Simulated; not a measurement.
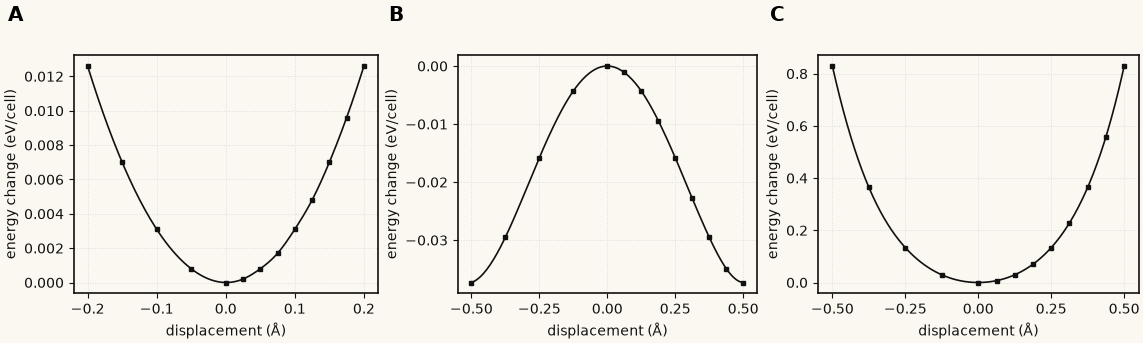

Each panel shows the energy change against displacement for one of these solids: CsAu, Pm-3m (No. 221), 38.6 Å³/atom, moved element Cs, direction [-0.57735, -0.57735, -0.57735]; HgF₂, Fm-3m (No. 225), 14.2 Å³/atom, moved element Hg, direction [0.57735, -0.57735, -0.57735]; TlF, Fmmm (No. 69), 21.6 Å³/atom, moved element F, direction [0.0, 0.0, 1.0].

Computed with an electronic-structure code: all atoms of one element of a crystal moved along a line, all else fixed, by plane-wave density functional theory with PAW datasets, free energies less that of the undisturbed cell, pressure positive in compression; scalar-relativistic. Level: LDA, no spin polarisation.

Question: Match the panels to the solids.

Answer: A is CsAu (energy change from 0.0000 eV/cell to 0.0126 eV/cell); B is TlF (energy change from −0.0373 eV/cell to 0.0000 eV/cell); C is HgF₂ (energy change from 0.0000 eV/cell to 0.8292 eV/cell).

For CsAu, limits of the calculation: reference crystal is not relaxed.

For HgF₂, limits of the calculation: reference crystal is not relaxed.

For TlF, limits of the calculation: reference crystal is not relaxed.

Run times: 25 of the runs behind this (LDA single point; inputs of 2 to 3 atoms) took 2 to 9 s of wall time each (median 5 s), on one thread of Arm Neoverse V1. Launch command: `dft run input.yaml --threads 1 --pin off --max-ram 2560MiB --backend cpu --events-out ev --progress --plain --runs-dir out`. The hosts were shared with other jobs. The program was a development build.
